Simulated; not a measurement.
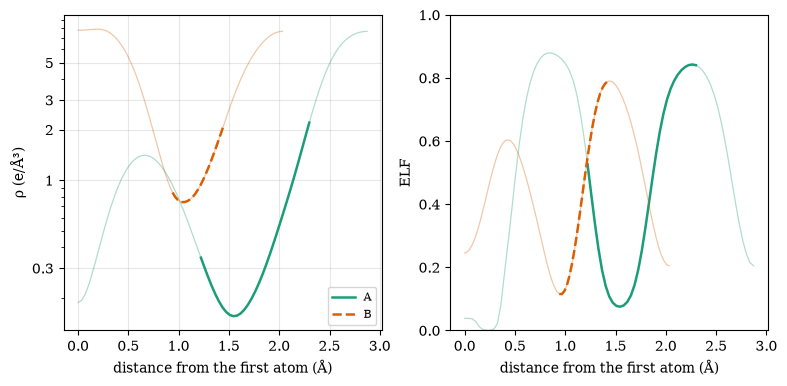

The picture shows: BaOsO₃. Valence pseudo-density and ELF along straight lines between neighbouring atoms. Thin, pale parts lie inside the atomic spheres.

Space group Pm-3m; a cell that goes back to a database of computed crystals (as listed there, or changed since), not necessarily the ambient phase; computed pressure about −3 GPa in this cell; computed without spin polarisation.

Level of theory: DFT PBE, scalar-relativistic, plane waves, PAW.

In a PAW calculation such maps are meaningful between the atoms, not at the nuclei.

```yaml
crystal:
  lattice:
    - [4.06423, 0.00000, 0.00000]
    - [0.00000, 4.06423, 0.00000]
    - [0.00000, 0.00000, 4.06423]
  atoms:
    - { symbol: Ba, position: [0.00000, 0.00000, 0.00000] }
    - { symbol: Os, position: [0.50000, 0.50000, 0.50000] }
    - { symbol: O, position: [0.00000, 0.50000, 0.50000] }
    - { symbol: O, position: [0.50000, 0.00000, 0.50000] }
    - { symbol: O, position: [0.50000, 0.50000, 0.00000] }
```

Q: Which curve belongs to which contact (Ba–O and Os–O)? The first atom named is at distance zero.

A: Curve A: Ba–O (2.87 Å): the density is about 0.18 e/Å³ at the midpoint; the ELF is about 0.10 at the midpoint (no localised pair shows between them). Curve B: Os–O (2.03 Å): ρ at the midpoint is about 0.75 e/Å³; the ELF peaks at about 0.80 in the valence shell of O, 0.6 Å from its nucleus, and is about 0.15 at the midpoint; no localised pair shows between them.

The PBE single point behind this (5 atoms in its input) took 7.2 s on one thread of Intel Xeon at 2.6 GHz (Ice Lake), with a peak memory of 0.46 GiB. The command was `dft run input.yaml --threads 1 --pin off --max-ram 2560MiB --backend cpu --events-out ev --progress --plain --runs-dir out`. The host was shared, so the time is rough. The program was a development build.
